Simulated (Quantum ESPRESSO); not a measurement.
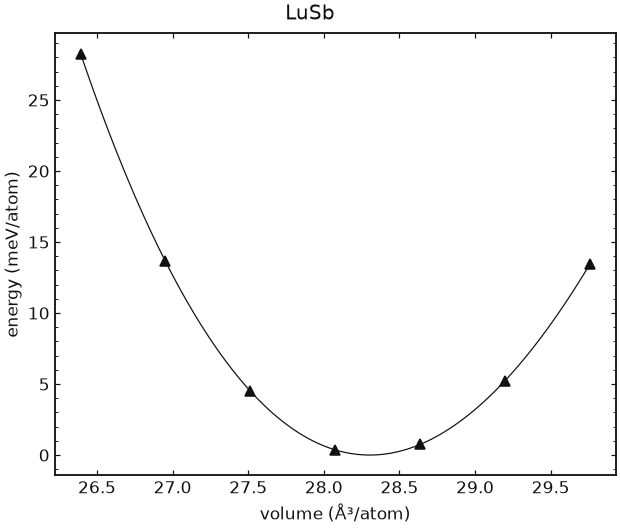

The plot gives the computed energy against volume for LuSb, space group Fm-3m (No. 225).

Cell as given: a = 4.298 Å, b = 4.298 Å, c = 4.298 Å, α = 60.00°, β = 60.00°, γ = 60.00°; 2 atoms.

Calculation (Quantum ESPRESSO 7.5): plane-wave DFT, no spin polarisation; energies at scaled volumes of the given cell, shape and fractions fixed, counted from the fit's minimum, third-order Birch-Murnaghan fit. Level: PBE.

k mesh 8×8×8; occupations Fermi–Dirac; smearing width 0.05 eV; potentials SSSP 1.3 efficiency PBE; wave cutoff 748.3 eV; density cutoff 5987 eV.

This calculation gives: equilibrium volume 28.30 Å³/atom and bulk modulus 62.5 GPa.

Now Sb is replaced by Se on all its sites, which gives LuSe in the same structure. What happens?

The equilibrium volume falls from 28.30 to 22.48 Å³/atom (−21 %) and the bulk modulus rises from 62.5 to 82.0 GPa (+31 %).

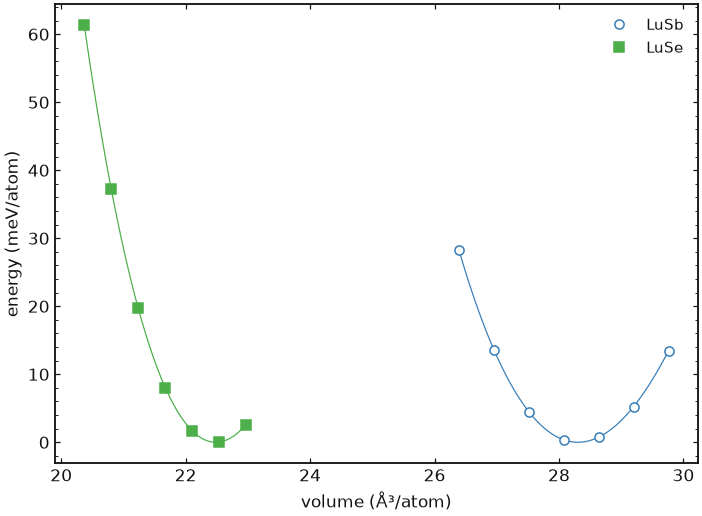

The two results together.

V0 and the bulk modulus come from third-order Birch–Murnaghan fits.

Of two timed runs behind this (PBE equation of state; inputs of 2 atoms), the shorter needed 6.8 min of wall time and the longer 12 min, on one thread of Arm Neoverse V1 or Arm Neoverse V2. Launch command: `OMP_NUM_THREADS=1 pw.x -in pw.in > pw.out`. The hosts were shared, so the times are rough.
